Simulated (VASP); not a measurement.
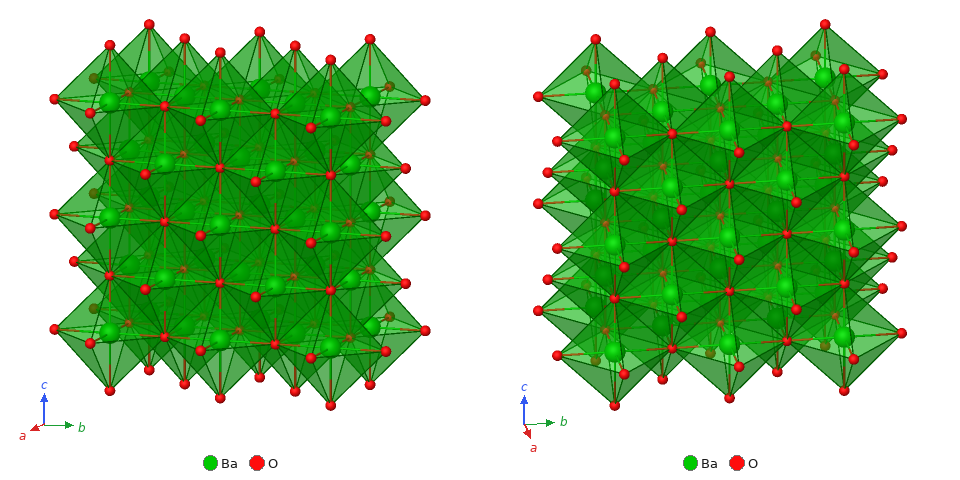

Polyhedra are drawn about Ba (bonds: Ba–O below 3.1 Å); other atoms are plain spheres. Two views of the same piece.

System BaO (space group Fm-3m, No. 225); source of the atomic positions: an entry of the Crystallography Open Database, as set up for an electronic-structure calculation.

What figure surrounds each Ba atom, and what does it share with the other drawn polyhedra?

Answer. Ba: BaO6 octahedron, sharing corners with six neighbours and edges with twelve neighbours.

What is the connectivity of the polyhedra: isolated, groups, chains, layers or framework?

Answer. They form a three-dimensional framework of corner- and edge-sharing octahedra.

How far apart are the centres of linked polyhedra?

Answer. Centre to centre across a shared corner: 5.50 Å; across a shared edge: 3.89 Å.

Cost: the PBEsol single point behind this (2 atoms in its input) took 34 s on one MPI rank of AMD EPYC 7R43 (Zen 3). The command was `mpirun -np 1 vasp_std > vasp.out`. The host was shared, so the time is rough.
